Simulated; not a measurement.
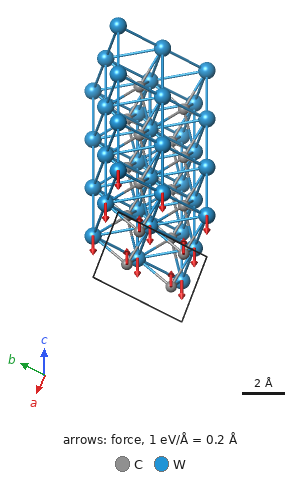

Starting geometry of a slab of composition WC (cut from the P-6m2 phase) with the computed forces as red arrows. A ball-and-stick model of the 2 × 2 repeat of the cell, outlined in the plane, without the vacuum, seen from a free direction.

Case: (0 0 1) slab, atoms relaxed. The slab is the (0 0 1) face of WC.

The calculation used DFT PBEsol, scalar-relativistic, plane waves, PAW. (plane-wave cutoff 420 eV; k-point mesh 12 × 12 × 1; occupations gaussian; smearing width 0.1 eV; no spin polarisation; dipole correction; atoms relaxed in a fixed cell; force threshold 0.02 eV/Å; at most 60 steps)

> What follows when this structure is relaxed?

It isn't relaxed: the largest force vector, on a W atom, is 5.68 eV/Å. The final displacements follow the starting forces only in part (cosine between the two patterns 0.84). The largest move relative to the structure's centre is that of a C atom, 0.23 Å along the normal (+c). By element the largest moves are C 0.23 Å, W 0.09 Å. The lattice vectors keep their values. Near-neighbour distances that change, for instance: C–W 2.191 → 1.999 Å, C–W 2.191 → 2.252 Å, W–W 2.828 → 2.876 Å, C–W 2.191 → 2.149 Å. Bond angles that change, for instance: W–C–W 82.8° → 92.9°, W–C–W 82.8° → 80.1°. The energy falls by 1.003 eV per cell of the calculation in 4 accepted moves (5 points after the start). The largest force component goes from 5.7 to 0.013 eV/Å. 1 step only repeated the SCF at the same geometry.

Timing: the PBEsol relaxation behind this (8 atoms in its input) needed 3.5 min (wall time) on one thread of Intel Xeon at 2.5 GHz (Skylake/Cascade Lake), with a peak memory of 0.47 GiB. The command was `dft run input.yaml --threads 1 --pin off --max-ram 2560MiB --backend cpu --events-out ev --progress --plain --runs-dir out`. The host was shared, and the program was a development build.
